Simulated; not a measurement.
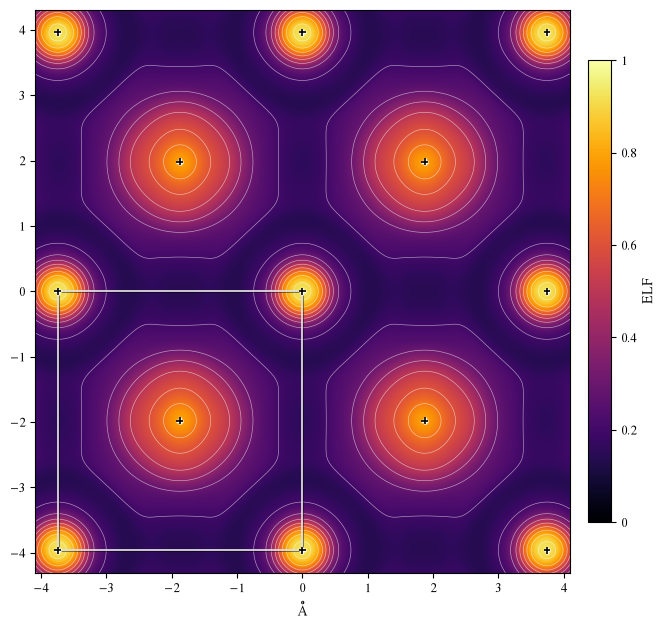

The ELF on a plane through atoms (crosses mark nuclei in the plane).

The calculation used DFT, PBEsol, PAW with the program's default frozen-core files, scalar-relativistic.

Candidates:
A. LiPb, a = 5.02 Å, b = 5.02 Å, c = 6.23 Å, α = 90.00°, β = 90.00°, γ = 120.00°. Space group R-3m; computed without spin polarisation.
B. CuAu, a = 2.80 Å, b = 2.80 Å, c = 3.74 Å, α = 90.00°, β = 90.00°, γ = 90.00°. Space group P4/mmm; changed on purpose from its base cell (zz strain of +2 %, PAW files); computed pressure about −5 GPa in this cell; computed without spin polarisation.
C. SbAs, a = 4.03 Å, b = 4.03 Å, c = 10.62 Å, α = 90.00°, β = 90.00°, γ = 120.00°. Space group R-3m; changed on purpose from its base cell (zz strain of -2 %, PAW files); computed pressure about −3 GPa in this cell.

Which system is this?

Answer. Candidate B: CuAu on the (110) plane of the conventional cell, which holds Cu and Au. Cu–Au (2.72 Å): the ELF is about 0.25 at the midpoint (no shared electron pair shows on this line).

Timing: 3 timed runs behind this (inputs of 2 atoms) took 5.5 to 9.6 s of wall time each, on one thread of Arm Neoverse V2. Launch command: `dft run input.yaml --threads 1 --pin off --max-ram 3072MiB --backend cpu --events-out ev --progress --plain --runs-dir out`. The hosts were shared, and the program was a development build.
